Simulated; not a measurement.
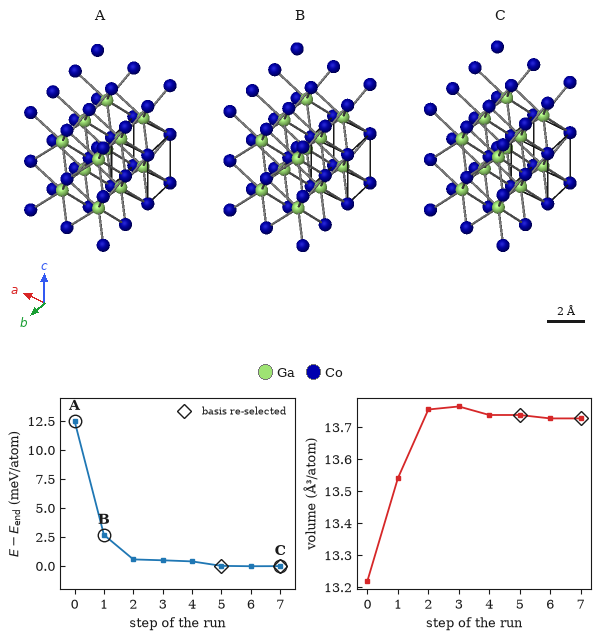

Frames of a relaxation of crystalline GaCo (a generated structure, set up in P-6m2), marked on the history of the run. A ball-and-stick model of the cell of the calculation, repeated 2 × 3 × 2 with one cell outlined, seen from a free direction.

Case: B → Ga, Ir → Co on all its sites, cell and atoms relaxed.

Computed with DFT PBE, scalar-relativistic, plane waves, PAW.

The input:
```yaml
crystal:
  lattice:
    - [3.2486915016, 0.0, 0.0]
    - [-1.6243457508, 2.8134493694, 0.0]
    - [0.0, 0.0, 2.8929292609]
  atoms:
    - { symbol: Ga, position: [0.3333333333, 0.6666666667, 0.5] }
    - { symbol: Co, position: [0.0, 0.0, 0.0] }
basis:
  ecutwfc: 420
kpoints:
  mp_grid: { grid: [15, 15, 14] }
hamiltonian:
  xc: pbe
scf:
  occupations: { method: gaussian, width: 0.1 }
output:
  forces: true
  stress: true
  eigenvalues: true
relax:
  adjacent_minimum: "off"
  f_tol: 0.01
  max_steps: 60
  cell: { stress_tol: 0.1 }
```

Command:
```bash
dft run input.yaml --threads 1 --pin off --max-ram 1331MiB --backend cpu --events-out ev --progress --plain --runs-dir out
```

**What happens along the run?**

No atom moves by more than 0.005 Å relative to the cell. The volume changes by +3.8 %, with a = b 3.249 → 3.255 Å (+0.2 %), c 2.893 → 2.991 Å (+3.4 %). Among the contacts that change: Ga1–Co2 2.369 → 2.402 Å. The space group stays P-6m2 (No. 187). The energy falls by 12.5 meV per atom in 5 accepted moves (7 points after the start). All forces vanish by symmetry, so only the cell relaxes. Pressure: 6.63 GPa at the start and 0.00 GPa at the end. The SCF was repeated twice at an unchanged geometry on a basis and grid sized afresh for the cell, which shifted the energy by 0.4 meV per atom at most. The run took about 40 core-seconds on a shared host. Energy changes below include the shifts from bases selected anew. From step 0 to 1: volume +2.4 %, energy −9.8 meV per atom. From step 1 to 7: volume +1.4 %, energy −2.7 meV per atom.
